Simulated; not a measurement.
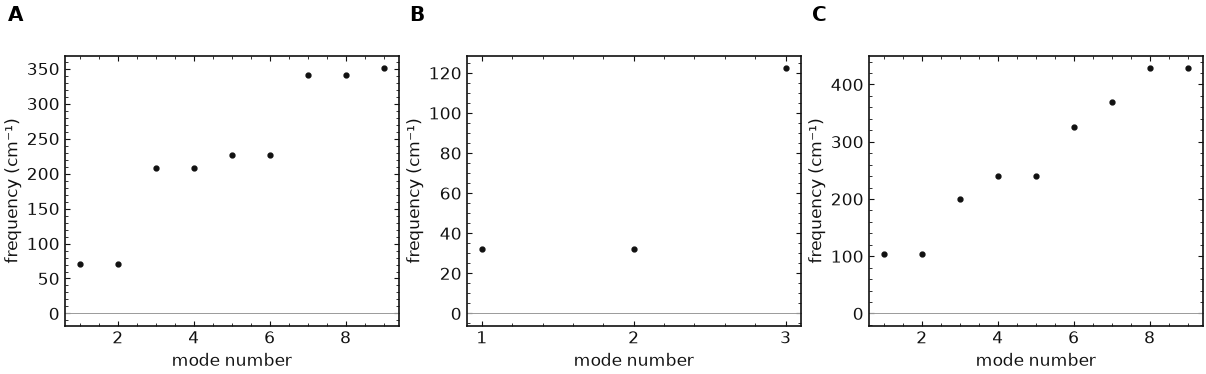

Each panel shows the zone-centre optical phonon frequencies (the three acoustic modes are left out) for one of these solids: Au, P6_3/mmc (No. 194), 18.4 Å³/atom; SiSnGe₂, P-4m2 (No. 115), 25.7 Å³/atom; SnO, P4/nmm (No. 129), 19.0 Å³/atom.

Calculation: harmonic phonon frequencies at the zone centre with atoms at rest in the given cell, without the long-range term of polar modes, the three translations left out, imaginary frequencies are negative; plane waves with PAW datasets, Γ-centred k mesh. Level: PBE, no spin polarisation.

**Match the panels to the solids.**

A is SiSnGe₂ (modes from 70.2 to 351.1 cm⁻¹); B is Au (modes from 32.2 to 122.5 cm⁻¹); C is SnO (modes from 104.5 to 429.0 cm⁻¹).

For Au, limits of the calculation: metal sensitive to the k mesh.

For SiSnGe₂, limits of the calculation: metal sensitive to the k mesh.

For SnO, limits of the calculation: a crossing between the sampled k points may be missed.

Cost: 3 timed runs behind this (PBE phonon) took 3.5 to 23 min of wall time each, on 1 to 2 threads of various AMD EPYC, Arm Neoverse and Intel Xeon processors. The hosts were shared with other jobs. The program was a development build.
